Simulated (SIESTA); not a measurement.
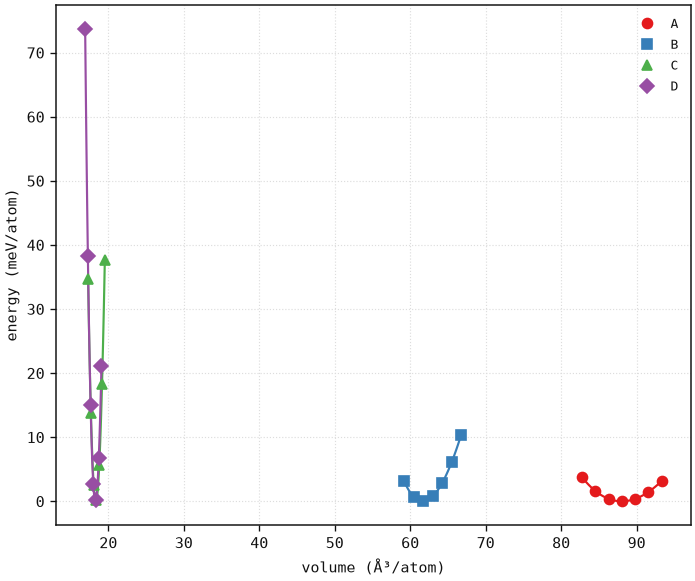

The figure shows the energy against volume, with one curve for each element, for Ba, Nb, Rb and Ta (all in space group Im-3m (No. 229)). The labels are replaced by letters.

Method: DFT in numerical atomic orbitals with pseudopotentials, no spin polarisation; energies at scaled volumes of the given cell, shape and fractions fixed, counted from the fit's minimum, third-order Birch-Murnaghan fit (SIESTA 5.4.2). Level: PBE.

- occupations: Fermi–Dirac
- smearing width: 0.05 eV
- potentials: PseudoDojo 0.4 standard, converted to PSML, two zetas on semicore shells

Q: Which letter stands for which compound?

A: A: Rb; B: Ba; C: Nb; D: Ta.

Caveats: mulliken charges mean little with such far-reaching orbitals; short basis over semicore shells (Ta).

Time and hardware: 11 timed runs behind this took 23 s to 22 min of wall time each (median 30 s), on one thread of Arm Neoverse V2 or Intel Xeon at 2.5 GHz (Skylake/Cascade Lake). The hosts were shared, so the times are rough.
